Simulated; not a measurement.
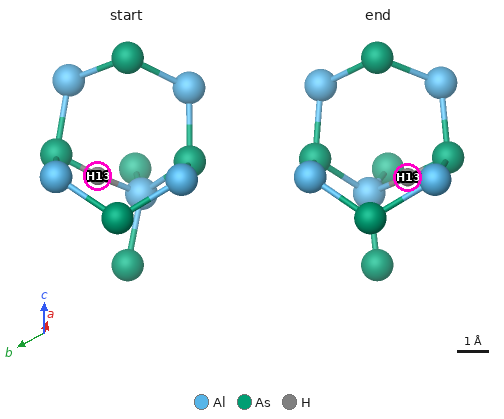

The two relaxed end points of a path for a defect cell of composition Al6As6H (cell charge +1) (13 atoms in the cell). Style: ball-and-stick. Shown: the atoms within 4.0 Å of the middle of the path, from a free direction. The moving atom is ringed, with any periodic copies. Bonds to atoms that aren't drawn are left out.

These are results of DFT PBE, scalar-relativistic, plane waves, PAW, not measurements.

Input file:
```yaml
crystal:
  lattice:
    - [0.0, 0.0, 6.6411715153]
    - [6.0624807897, -3.5001749159, 0.0]
    - [0.0, 7.0003498318, 0.0]
  atoms:
    - { symbol: Al, position: [0.0006209077, -8.11281e-05, 0.3322458868] }
    - { symbol: Al, position: [0.0005277668, 0.6654777374, 0.6665352417] }
    - { symbol: Al, position: [-0.0192128623, 0.3441438196, 1.0108317711] }
    - { symbol: Al, position: [0.5083880942, 0.3256410727, 0.3415499385] }
    - { symbol: Al, position: [0.533036305, -0.0657419685, 0.6005776237] }
    - { symbol: Al, position: [0.5086432084, 0.6741218479, 0.9917471671] }
    - { symbol: As, position: [0.3725886075, -0.0066089695, 0.3228396128] }
    - { symbol: As, position: [0.3725385467, 0.6567363909, 0.6604533533] }
    - { symbol: As, position: [0.3565153187, 0.3788953665, 1.0458617285] }
    - { symbol: As, position: [0.8753790923, 0.3334144615, 0.3389022627] }
    - { symbol: As, position: [0.8903826759, 0.0021357733, 0.6688083964] }
    - { symbol: As, position: [0.8755476211, 0.6722354449, 1.0001314249] }
    - { symbol: H, position: [0.3893241527, 0.1570455509, -0.1724156373] }
total_charge: 1
basis:
  ecutwfc: 420
  xc_grid: 2
kpoints:
  mp_grid: { grid: [2, 3, 3], shift: [0.5, 0.0, 0.0] }
hamiltonian:
  xc: pbe
scf:
  occupations: { method: gaussian, width: 0.02 }
output:
  forces: true
neb:
  images: 3
  f_tol: 0.05
  max_iterations: 70
  order_check: false
  final_atoms:
    - { symbol: Al, position: [0.0006209077, 8.11281e-05, 0.332327015] }
    - { symbol: Al, position: [-0.0192128623, 0.6558561804, 0.6666879515] }
    - { symbol: Al, position: [0.0005277668, 0.3345222626, 1.0010575043] }
    - { symbol: Al, position: [0.5086432084, 0.3258781521, 0.3176253193] }
    - { symbol: Al, position: [0.533036305, 0.0657419685, 0.6663195922] }
    - { symbol: Al, position: [0.5083880942, 0.6743589273, 1.0159088658] }
    - { symbol: As, position: [0.3725886075, 0.0066089695, 0.3294485823] }
    - { symbol: As, position: [0.3565153187, 0.6211046335, 0.6669663621] }
    - { symbol: As, position: [0.3725385467, 0.3432636091, 1.0037169624] }
    - { symbol: As, position: [0.8755476211, 0.3277645551, 0.32789598] }
    - { symbol: As, position: [0.8903826759, -0.0021357733, 0.6666726231] }
    - { symbol: As, position: [0.8753790923, 0.6665855385, 1.0054878012] }
    - { symbol: H, position: [0.3893241527, -0.1570455509, -0.3294611882] }
```

Command:
```bash
dft run input.yaml --threads 4 --pin off --max-ram 10240MiB --backend cpu --events-out ev --progress --plain --runs-dir out
```

Predict the minimum-energy path and its barrier.

The barrier is about 0.41 eV in both directions, with image 2 at the top; the ends have the same energy. The H atom travels furthest, 1.90 Å from end to end, along [0 −2 −1], on a path that bends up to 0.67 Å away from the straight line. At the highest image its nearest neighbour (Al) is 1.80 Å away, against 1.56 Å at the start, and the surrounding atoms stand up to 0.26 Å off the mean of their end positions. Breaking: As–H (1.56 → 3.09 Å). Forming: As–H (3.09 → 1.56 Å). The band converged in 7 iterations. The largest component of the band force went from 7.4 to 0.025 eV/Å. The climbing image converged on the top of the path. Its curvatures weren't checked.

Energies of the converged images:

| image | path (Å) | E (eV) |
| --- | --- | --- |
| 0 | 0.00 | 0.000 |
| 1 | 0.69 | 0.065 |
| 2 | 1.39 | 0.408 |
| 3 | 2.08 | 0.065 |
| 4 | 2.78 | 0.000 |

The geometry at the top of the path:

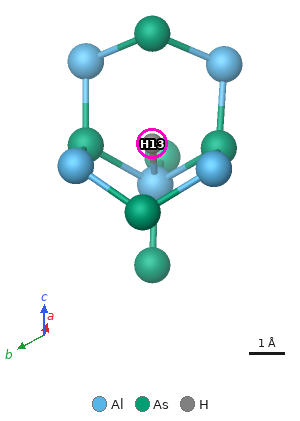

Limits of the set-up: the periodic images lie only 6.6 Å apart, so the values are limited by the cell's size; the cell is charged, on a uniform background, and energies carry no finite-size correction.

Cost: 2.2 min on 4 threads of Intel(R) Xeon(R) Processor @ 2.70GHz (shared host), peak memory 1.3 GiB.
